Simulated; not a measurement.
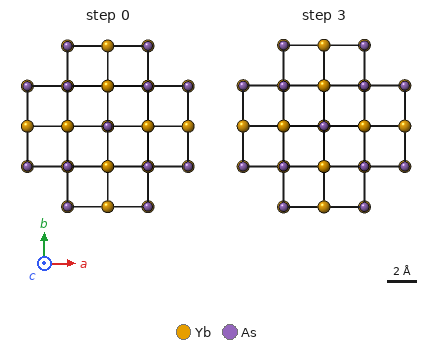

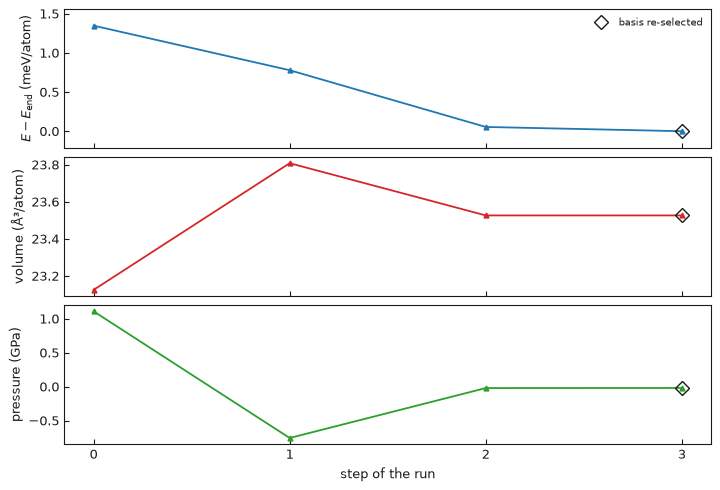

First and last geometry of a relaxation of crystalline YbAs (set up in Fm-3m), with the history of the run. The picture is a ball-and-stick view of the conventional cell (4 times the calculation's cell), seen along the c axis. Lengths and directions refer to the drawn axes.

The run lets cell and atoms move.

Method: Kohn-Sham DFT of a periodic cell, PBE with D4, built-in PAW.

The input:
```yaml
crystal:
  lattice:
    - [0.0, 2.849, 2.849]
    - [2.849, 0.0, 2.849]
    - [2.849, 2.849, 0.0]
  atoms:
    - { symbol: Yb, position: [0.0, 0.0, 0.0], spin: 1.0 }
    - { symbol: As, position: [0.5, 0.5, 0.5] }
hamiltonian:
  xc: pbe
  pseudopotentials: { kind: paw }
  dispersion: d4
magnetization:
  spin_polarized: true
kpoints:
  mp_grid: { grid: [8, 8, 8] }
scf:
  occupations: { method: fermi_dirac, width: 0.05 }
output:
  forces: true
  stress: true
relax:
  f_tol: 0.01
  max_steps: 40
  cell: { stress_tol: 0.05 }
```

Launched with:
```bash
dft run input.yaml --threads 2 --pin off --max-ram 5632MiB --backend cpu --events-out ev --progress --plain --runs-dir out
```

> What do the curves and the structures tell?

It converged. The atoms keep their places relative to the cell (all moves are under 0.005 Å). The drawn cell changes as follows: a = b = c 5.698 → 5.731 Å (+0.6 %); the volume changes by +1.7 %. Some distances before and after: As–Yb 2.849 → 2.865 Å. The space group stays Fm-3m (No. 225). The energy falls by 1.3 meV per atom in 2 accepted moves (3 points after the start). All forces vanish by symmetry, so only the cell relaxes. Pressure: 1.11 GPa at the start and −0.02 GPa at the end. The SCF was repeated once at an unchanged geometry on a basis and grid sized afresh for the cell, which shifted the energy by 0.1 meV per atom at most. The program noted that the starting moments weren't kept.

Limits of the set-up: 4f states are treated without a Hubbard U.

Cost: the PBE+D4 cell relaxation behind this (2 atoms in its input) took 16 s on 2 threads of Arm Neoverse V1, with a peak memory of 0.37 GiB. The host was shared, and the program was a development build.
